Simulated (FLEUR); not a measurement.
**Energy of FePt along an even scaling of the cell**

System: FePt (P4/mmm, 2 atoms in the cell).
Method: Kohn-Sham DFT of a periodic cell, PBE, all-electron, spin-polarised (FLEUR MaX-R8.1 (later development tree)).

The 7 runs differ only in the geometry, by an even scaling of the cell at fixed fractional positions. The structure derives from an entry of the Crystallography Open Database.

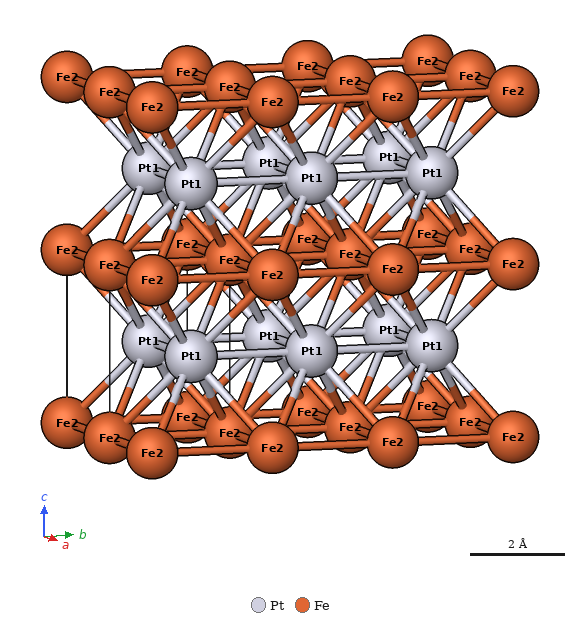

Figure 1. The structure of run 4 (ball-and-stick view of the cell of the calculation, repeated 2 × 3 × 2, seen slightly off an axis; atoms are numbered from 1 in the order of the input).

**Input of run 4**
```
<?xml version="1.0" encoding="UTF-8" standalone="no"?>
<fleurInput fleurInputVersion="0.39">
   <comment>
      FePt                                                                                                
   </comment>
   <calculationSetup>
      <cutoffs Kmax="4.95" Gmax="15.3" GmaxXC="15.3" numbands="0"/>
      <scfLoop itmax="60" minDistance="0.00001" maxIterBroyd="15" imix="Anderson" alpha="0.05" precondParam="0.0" spinf="2.0" sdNocoIR="T"/>
      <coreElectrons ctail="T" frcor="F" kcrel="0" coretail_lmax="0"/>
      <xcFunctional name="pbe" relativisticCorrections="F"/>
      <magnetism jspins="2"/>
      <soc l_soc="F" theta="0.0" phi="0.0" spav="F"/>
      <expertModes spex="0" secvar="F"/>
      <geometryOptimization l_f="T" forcealpha="1.0" forcemix="BFGS" epsdisp="0.0005" epsforce="0.0002"/>
      <ldaU l_linMix="F" mixParam="0.05" spinf="1.0"/>
   </calculationSetup>
   <cell>
      <bzIntegration valenceElectrons="34.0" mode="hist" fermiSmearingEnergy="0.00183747">
         <kPointListSelection listName="default-1"/>
         <!-- k-points included here -->
         <xi:include xmlns:xi="http://www.w3.org/2001/XInclude" href="kpts.xml"> </xi:include>
      </bzIntegration>
      <!-- symmetry operations included here -->
      <xi:include xmlns:xi="http://www.w3.org/2001/XInclude" href="sym.xml"> </xi:include>
      <bulkLattice scale="1.0">
         <bravaisMatrix>
            <row-1>    5.1466691003480998     0.0000000000000000     0.0000000000000000</row-1>
            <row-2>    0.0000000000000000     5.1466691003480998     0.0000000000000000</row-2>
            <row-3>    0.0000000000000000     0.0000000000000000     7.0297811835120001</row-3>
         </bravaisMatrix>
      </bulkLattice>
   </cell>
   <atomSpecies>
      <species name="Platinum (Pt)" element="Pt" atomicNumber="78">
         <mtSphere radius="2.31" gridPoints="787" logIncrement="0.017"/>
         <atomicCutoffs lmax="10" lnonsphr="8"/>
         <electronConfig flipSpins="F">
            <coreConfig>(1s1/2) (2s1/2) (2p1/2) (2p3/2) (3s1/2) (3p1/2) (3p3/2) (4s1/2) (3d3/2) (3d5/2) (4p1/2) (4p3/2) (4d3/2) (4d5/2) (4f5/2) (4f7/2)</coreConfig>
            <valenceConfig>(5s1/2) (5p1/2) (5p3/2) (6s1/2) (5d3/2) (5d5/2)</valenceConfig>
            <stateOccupation state="(6s1/2)" spinUp="0.500000" spinDown="0.500000"/>
            <stateOccupation state="(5d3/2)" spinUp="1.800000" spinDown="1.800000"/>
            <stateOccupation state="(5d5/2)" spinUp="2.700000" spinDown="2.700000"/>
         </electronConfig>
         <energyParameters s="6" p="6" d="5" f="5"/>
         <lo type="SCLO" l="0" n="5" eDeriv="0"/>
         <lo type="SCLO" l="1" n="5" eDeriv="0"/>
         <lo type="SCLO" l="1" n="5" eDeriv="1"/>
         <lo type="SCLO" l="2" n="5" eDeriv="2"/>
         <lo type="SCLO" l="3" n="5" eDeriv="2"/>
      </species>
      <species name="Iron (Fe) 3.000" element="Fe" atomicNumber="26">
         <mtSphere radius="1.98" gridPoints="675" logIncrement="0.018"/>
         <atomicCutoffs lmax="8" lnonsphr="6"/>
         <electronConfig flipSpins="F">
            <coreConfig>(1s1/2) (2s1/2) (2p1/2) (2p3/2)</coreConfig>
            <valenceConfig>(3s1/2) (3p1/2) (3p3/2) (4s1/2) (3d3/2) (3d5/2)</valenceConfig>
            <stateOccupation state="(3d3/2)" spinUp="1.5" spinDown="0.9"/>
            <stateOccupation state="(3d5/2)" spinUp="3.0" spinDown="0.6"/>
         </electronConfig>
         <energyParameters s="4" p="4" d="3" f="4"/>
         <lo type="SCLO" l="0" n="3" eDeriv="0"/>
         <lo type="SCLO" l="1" n="3" eDeriv="0"/>
         <lo type="SCLO" l="1" n="3" eDeriv="1"/>
         <lo type="SCLO" l="2" n="3" eDeriv="2"/>
         <lo type="SCLO" l="3" n="4" eDeriv="2"/>
      </species>
   </atomSpecies>
   <atomGroups>
      <atomGroup species="Platinum (Pt)">
         <relPos label="                   1">1.000/2.000 1.000/2.000 1.000/2.000</relPos>
         <force calculate="T" relaxXYZ="TTT"/>
      </atomGroup>
      <atomGroup species="Iron (Fe) 3.000">
         <relPos label="                   2">.0000000000 .0000000000 .0000000000</relPos>
         <force calculate="T" relaxXYZ="TTT"/>
      </atomGroup>
   </atomGroups>
   <output dos="F" band="F" slice="F">
      <checks vchk="F" cdinf="F"/>
      <bandDOS minEnergy="-.5*Htr" maxEnergy="0.5*Htr" sigma="0.015" storeEVData="T"/>
      <vacuumDOS vacdos="F" integ="F" star="F" nstars="0" locx1="0.0" locy1="0.0" locx2="0.0" locy2="0.0" nstm="0" tworkf="0.0"/>
      <unfoldingBand unfoldBand="F" supercellX="1" supercellY="1" supercellZ="1"/>
      <plotting iplot="0" polar="F">
         <plot TwoD="T" vec1="  1.0  0.0  0.0" vec2="  0.0  1.0  0.0" vec3="  0.0  0.0  1.0" zero="  0.0  0.0  0.0" file="plot"/>
      </plotting>
      <chargeDensitySlicing numkpt="0" minEigenval="0.0" maxEigenval="0.0" nnne="0" pallst="F"/>
      <specialOutput eonly="F"/>
      <moessbauerParams electricFieldGradient="T" isomerShift="T" coreHyperfine="T" valenceHyperfine="T"/>
      <magneticCircularDichroism mcd="F" energyLo="-10.0" energyUp="0.0"/>
   </output>
  <!-- We include the file relax.xml here to enable relaxations (see documentation) -->
  <xi:include xmlns:xi="http://www.w3.org/2001/XInclude" href="relax.xml"> <xi:fallback/> </xi:include>
</fleurInput>
```

Command:
```bash
inpgen -f crystal.txt -profile fastHighL; fleur_MPI
```

Lattice vectors (Å) and fractional positions of run 4:
```
   2.723500    0.000000    0.000000
   0.000000    2.723500    0.000000
   0.000000    0.000000    3.720000
Pt  0.500000  0.500000  0.500000
Fe  0.000000  0.000000  0.000000
```

Run 3 has the same physical settings and fractional positions; its lattice vectors (Å) are:
```
   2.705221    0.000000    0.000000
   0.000000    2.705221    0.000000
   0.000000    0.000000    3.695033
```

**Results, with one run withheld**

```csv
run,volume per atom (Å³),"free energy per atom, from the lowest run given (meV)"
1,12.969,58.90
2,13.245,30.65
3,13.521,?
4,13.796,2.31
5,14.072,0.00
6,14.348,4.34
7,14.624,14.57
```

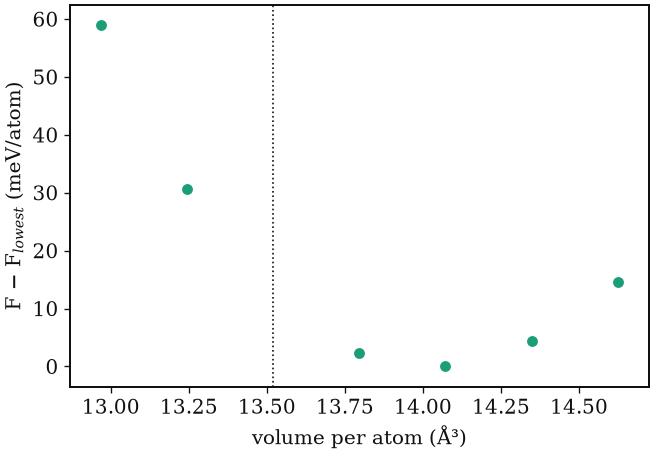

Figure 2. Free energy per atom of the runs given; the dotted line marks run 3.

Estimate the energy of run 3 from the others.

A cubic polynomial in V^(−2/3) (the Birch–Murnaghan form), fitted to the 6 runs given, misses them by at most 0.01 meV per atom. With x = V^(−2/3) − 0.17363 Å⁻², it reads F = 1.7928 + 2271.6 x + 6.8383e+05 x² + 2.8778e+06 x³ (meV per atom). At run 3 it gives 12.17 meV per atom, and the run itself gives 12.19. The fit has its minimum at 14.025 Å³ per atom, where V d²F/dV² gives 201 GPa. Cell shape and fractional positions are held, so this is the stiffness under even scaling; the relaxed bulk modulus wasn't computed.

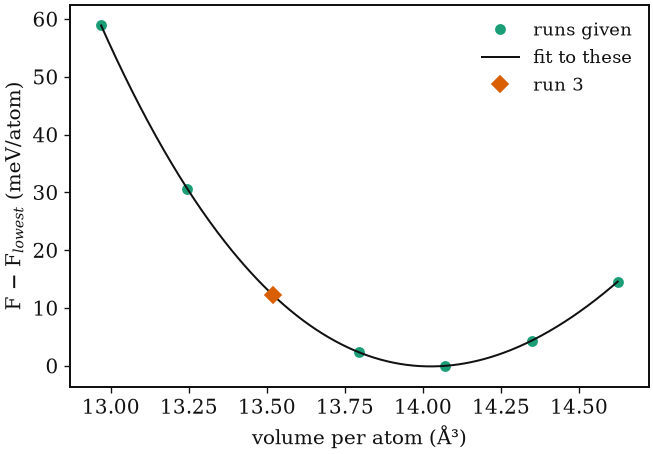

Figure 3. The fit and the withheld run.

**Output (run 3)**
```
Welcome to FLEUR        (www.flapw.de)
      MaX-Release 8.1          (www.max-centre.eu)

 ========== k-point set info ==========
 Selected k-point list: default-1
 k-point list type: mesh
 10 x 10 x 7
 Number of k points: 84

 ------------Calculation Setup---------------------------
 Number of MPI-tasks      :            1
 Number of PE/node        :            1
 Number of OMP-threads    :            1
 Most efficient MPI parallelization for:
           1           2           3           4           6           7          12          14          21          28          42          84
 Additional eigenvalue parallelization possible
 Number of basis functions:          462
 Approximate size of matrices (H+S) per k-point:         0.003 GB
 --------------------------------------------------------

 Iteration:     1   Distance:      39.01098214 me/bohr^3

 Iteration:     2   Distance:      15.51576499 me/bohr^3

 Iteration:     3   Distance:      12.37179229 me/bohr^3

 Iteration:     4   Distance:       8.82248312 me/bohr^3

 Iteration:     5   Distance:       6.88307674 me/bohr^3

 Iteration:     6   Distance:       6.59862737 me/bohr^3

 Iteration:     7   Distance:       2.71429019 me/bohr^3

 Iteration:     8   Distance:       2.15577177 me/bohr^3

 Iteration:     9   Distance:       0.85078808 me/bohr^3

 Iteration:    10   Distance:       0.60875154 me/bohr^3

 Iteration:    11   Distance:       0.15254530 me/bohr^3

 Iteration:    12   Distance:       0.14773281 me/bohr^3

 Iteration:    13   Distance:       0.03009487 me/bohr^3

 Iteration:    14   Distance:       0.01465077 me/bohr^3

 Iteration:    15   Distance:       0.00633896 me/bohr^3

 Iteration:    16   Distance:       0.00604733 me/bohr^3

 Iteration:    17   Distance:       0.00415180 me/bohr^3

 Iteration:    18   Distance:       0.00145835 me/bohr^3

 Iteration:    19   Distance:       0.00067044 me/bohr^3

 Iteration:    20   Distance:       0.00020836 me/bohr^3

 Iteration:    21   Distance:       0.00018903 me/bohr^3

 Iteration:    22   Distance:       0.00007728 me/bohr^3

 Iteration:    23   Distance:       0.00001782 me/bohr^3

 Iteration:    24   Distance:       0.00000518 me/bohr^3

 ********************************************************************
 Run finished successfully
 Stop message:
   all done
 ********************************************************************
```

Notes: Spin–orbit coupling is left out, which matters for Pt.

Wall time of the runs with 2 atoms in the input: PBE equation of state (6 runs), 3.8 to 4.6 min each; PBE single point, 8.1 min. They ran on one thread of Arm Neoverse V1. Each time covers all that its run computed. The hosts were shared with other jobs, which can slow a run.
